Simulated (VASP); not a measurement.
**A series of single points on ZnS**

System: ZnS (P6₃mc, 4 atoms in the cell).
Method: Kohn-Sham DFT of a periodic cell, PBEsol, VASP PAW PBE potentials, recommended, no spin polarisation (VASP 6.6.1).

The 7 runs differ only in the geometry, by an even scaling of the cell at fixed fractional positions. The structure derives from an entry of the Crystallography Open Database.

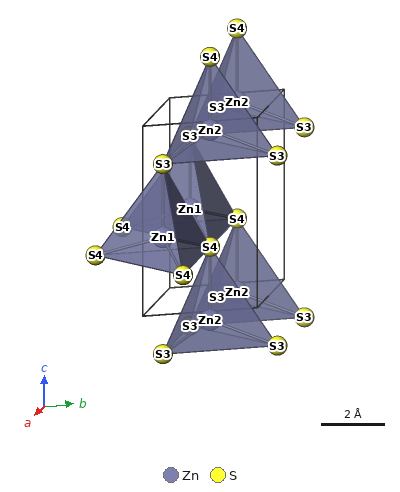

Figure 1. The structure of run 4 (polyhedral view of the cell of the calculation, repeated 2 × 1 × 1, seen slightly off an axis; polyhedra are completed across the faces of the cell; atoms are numbered from 1 in the order of the input).

### INCAR of run 4
```
SYSTEM = ZnS
ALGO = Normal ; EDIFF = 1E-7
ENCUT = 520 ; GGA = PS
ISIF = 2 ; ISMEAR = -1
LASPH = .True. ; LCHARG = .False.
LREAL = .False. ; LWAVE = .False.
NBANDS = 26 ; NELM = 100
PREC = Accurate ; SIGMA = 0.05
```

### KPOINTS of run 4
```
k-points
0
Gamma
  8 8 5
  0 0 0
```

### POSCAR of run 4
```
ZnS
1.0
    3.8110000000      0.0000000000      0.0000000000
   -1.9055000000      3.3004228138      0.0000000000
    0.0000000000      0.0000000000      6.2340000000
Zn S
2 2
Direct
    0.6666666667      0.3333333333      0.5000000000
    0.3333333333      0.6666666667      0.0000000000
    0.6666666667      0.3333333333      0.8850000000
    0.3333333333      0.6666666667      0.3850000000
```

Command:
```bash
cat potpaw_PBE.64/Zn/POTCAR potpaw_PBE.64/S/POTCAR > POTCAR
mpirun -np 1 vasp_std > vasp.out
```

Run 6 differs from it as follows:
```diff
-    3.8110000000      0.0000000000      0.0000000000
-   -1.9055000000      3.3004228138      0.0000000000
-    0.0000000000      0.0000000000      6.2340000000
+    3.8611504880      0.0000000000      0.0000000000
+   -1.9305752440      3.3438544104      0.0000000000
+    0.0000000000      0.0000000000      6.3160357234
```

### Results, with one run withheld

| run | volume per atom (Å³) | free energy per atom, from the lowest run given (meV) | pressure (GPa) | gap on the mesh (eV) |
| --- | --- | --- | --- | --- |
| 1 | 18.427 | 11.00 | 4.11 | 2.41 |
| 2 | 18.819 | 3.27 | 2.17 | 2.31 |
| 3 | 19.211 | 0.00 | 0.45 | 2.21 |
| 4 | 19.603 | 0.74 | −1.10 | 2.12 |
| 5 | 19.995 | 5.06 | −2.49 | 2.02 |
| 6 | 20.387 | ? | ? | ? |
| 7 | 20.779 | 23.04 | −4.84 | 1.85 |

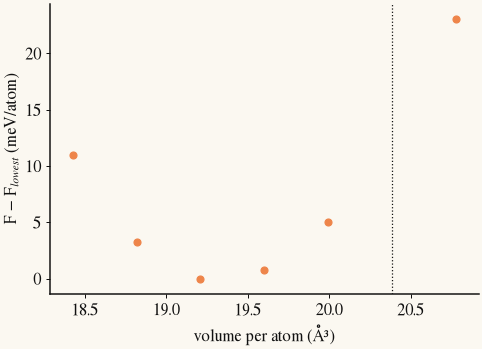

Figure 2. Free energy per atom of the runs given; the dotted line marks run 6.

What should run 6 give?

A cubic polynomial in V^(−2/3) (the Birch–Murnaghan form), fitted to the 6 runs given, misses them by under 0.01 meV per atom. With x = V^(−2/3) − 0.13828 Å⁻², it reads F = −0.0061795 − 613.4 x + 5.4766e+05 x² + 7.2731e+05 x³ (meV per atom). At run 6 it gives 12.61 meV per atom, and the run itself gives 12.61. The slope of the fit gives a pressure −dF/dV of −3.70 GPa there, and the run prints −3.73 GPa. The fit has its minimum at 19.330 Å³ per atom, where V d²F/dV² gives 78 GPa. Cell shape and fractional positions are held, so this is the stiffness under even scaling; the relaxed bulk modulus wasn't computed. The gap on the mesh goes, without turning, from 2.41 eV in run 1 to 1.85 eV in run 7; run 6 has 1.93 eV. These are gaps of this functional on this mesh, which can miss the band edges; they aren't the measured gap.

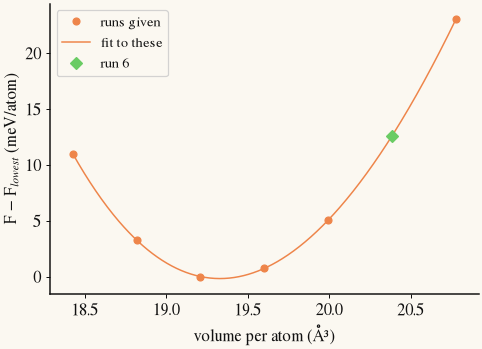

Figure 3. The fit and the withheld run.

### OSZICAR and lines of OUTCAR (run 6)
```
N       E                     dE             d eps       ncg     rms          rms(c)
DAV:   1     0.240228444866E+03    0.24023E+03   -0.17171E+04  1560   0.166E+03
DAV:   2     0.899211332026E+01   -0.23124E+03   -0.22181E+03  1618   0.347E+02
DAV:   3    -0.152746538336E+02   -0.24267E+02   -0.24015E+02  1892   0.111E+02
DAV:   4    -0.158928176845E+02   -0.61816E+00   -0.61637E+00  1812   0.179E+01
DAV:   5    -0.159021677112E+02   -0.93500E-02   -0.93477E-02  1910   0.218E+00    0.890E+00
DAV:   6    -0.151066764443E+02    0.79549E+00   -0.17706E+00  2220   0.391E+01    0.690E+00
DAV:   7    -0.151020799077E+02    0.45965E-02   -0.10542E+00  1680   0.635E+00    0.313E+00
DAV:   8    -0.150941379184E+02    0.79420E-02   -0.28072E-02  2012   0.175E+00    0.777E-01
DAV:   9    -0.150939141638E+02    0.22375E-03   -0.75204E-03  2102   0.142E+00    0.199E-01
DAV:  10    -0.150940300753E+02   -0.11591E-03   -0.54851E-04  1870   0.278E-01    0.998E-02
DAV:  11    -0.150941578217E+02   -0.12775E-03   -0.19830E-04  1632   0.933E-02    0.454E-02
DAV:  12    -0.150941548154E+02    0.30064E-05   -0.11180E-05  1924   0.735E-02    0.917E-03
DAV:  13    -0.150941572624E+02   -0.24470E-05   -0.55292E-06  1634   0.131E-02    0.327E-03
DAV:  14    -0.150941570754E+02    0.18699E-06   -0.33414E-07  1830   0.601E-03    0.219E-03
DAV:  15    -0.150941570653E+02    0.10102E-07   -0.15523E-07   956   0.242E-03
   1 F= -.15094157E+02 E0= -.15094157E+02  d E =-.124097E-09
[... from OUTCAR:]
  free energy    TOTEN  =       -15.09415707 eV
  energy without entropy =      -15.09415707  energy(sigma->0) =      -15.09415707
 E-fermi :   2.6846     XC(G=0):  -9.6862     alpha+bet : -7.7962
  free  energy   TOTEN  =       -15.0941570653 eV
  energy  without entropy=      -15.0941570652  energy(sigma->0) =      -15.09415707
```

Wall-clock times with 4 atoms in the input: PBEsol single point, 36 s; PBEsol equation of state (5 runs), 36 to 39 s each. They ran on one MPI rank of AMD EPYC 9R45 (Zen 5). This isn't a like-for-like benchmark. The hosts were shared with other jobs.
